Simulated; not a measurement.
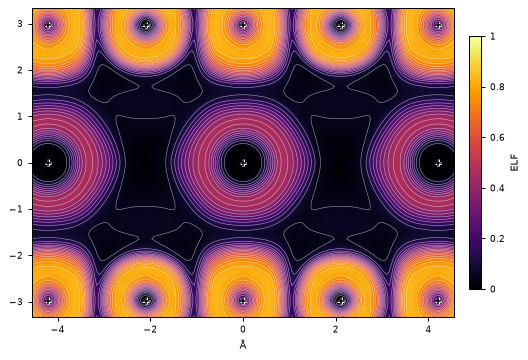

The electron localisation function on a plane through atoms (crosses mark nuclei in the plane).

Theory: Kohn-Sham DFT of a periodic cell, HSE06, built-in PAW.

Candidates:
A. Sb, a = 3.12 Å, b = 4.35 Å, c = 4.41 Å, α = 90.00°, β = 90.51°, γ = 90.00°. Space group P2₁/m; a cell that goes back to a database of computed crystals (as listed there, or changed since), not necessarily the ambient phase.
B. Pt, a = 2.72 Å, b = 2.72 Å, c = 4.73 Å, α = 90.00°, β = 90.00°, γ = 120.00°. Space group P6₃/mmc; a cell that goes back to a database of computed crystals (as listed there, or changed since), not necessarily the ambient phase.
C. ZrPbO₃, a = 4.21 Å, b = 4.21 Å, c = 4.21 Å, α = 90.00°, β = 90.00°, γ = 90.00°. Space group Pm-3m; a cell that goes back to a database of computed crystals (as listed there, or changed since), not necessarily the ambient phase; computed pressure about −7 GPa in this cell.

Which system is this?

Answer. Candidate C: ZrPbO₃ on the (101̄) plane of the conventional cell, which holds Pb, Zr and O. Zr–O (2.10 Å): the ELF peaks at about 0.85 in the valence shell of O, 0.6 Å from its nucleus, and drops to about 0.20 between the two atoms (no localised pair shows between them). Pb–O (2.98 Å): the ELF is about 0.10 at the midpoint; no shared electron pair shows on this line.

Time and hardware: 3 timed runs behind this (HSE06 single point; inputs of 2 to 5 atoms) took 20 to 29 s of wall time each, on one NVIDIA H100 GPU, with 2 threads of AMD EPYC 7R13 (Zen 3). The hosts were shared, and the program was a development build.
